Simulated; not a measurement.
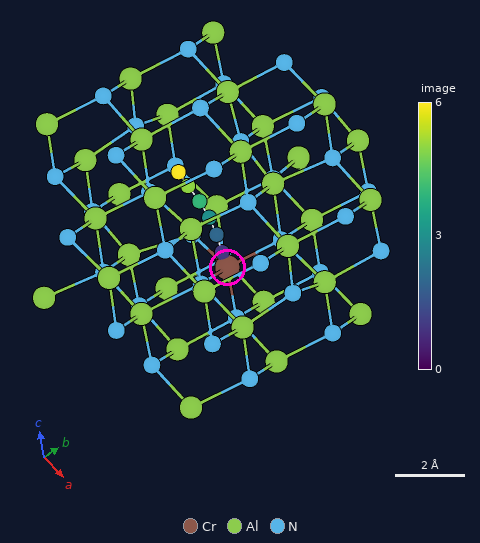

NEB run on a defect cell of composition Al14CrN16 (31 atoms in the cell). Images are numbered from 0 (start) to 6 (end). The start is drawn whole; smaller spheres mark the moving atoms (Cr) in the later images, joined by lines and coloured by the number of the image. Style: ball-and-stick. Shown: the atoms within 5.8 Å of the middle of the path, slightly off an axis. The moving atom is ringed, with any periodic copies. Bonds to atoms that aren't drawn are left out.

Computed with DFT PBE, scalar-relativistic, plane waves, PAW. Set-up: plane-wave cutoff 420 eV; k-point mesh 2 × 2 × 2; Gaussian smearing 0.02 eV; 5 movable images; climbing image.

> What moves, how far, and at what cost in energy?

The Cr atom travels furthest, 3.14 Å from end to end, along [−1 0 1], on a path that bends up to 0.46 Å away from the straight line. At the highest image its nearest neighbour (N) is 1.64 Å away, against 1.68 Å at the start, and the surrounding atoms stand up to 0.23 Å off the mean of their end positions. The barrier is about 2.49 eV in both directions, with image 3 at the top; the ends have the same energy. The band converged in 9 iterations, with a climbing image at the top.

Limits of the set-up: the periodic images lie only 7.6 Å apart, so the values are limited by the cell's size; an element that often carries a moment was run without spin polarisation.

Cost: 4.5 min on 4 threads of Arm Neoverse V2 (shared host), peak memory 1.8 GiB.
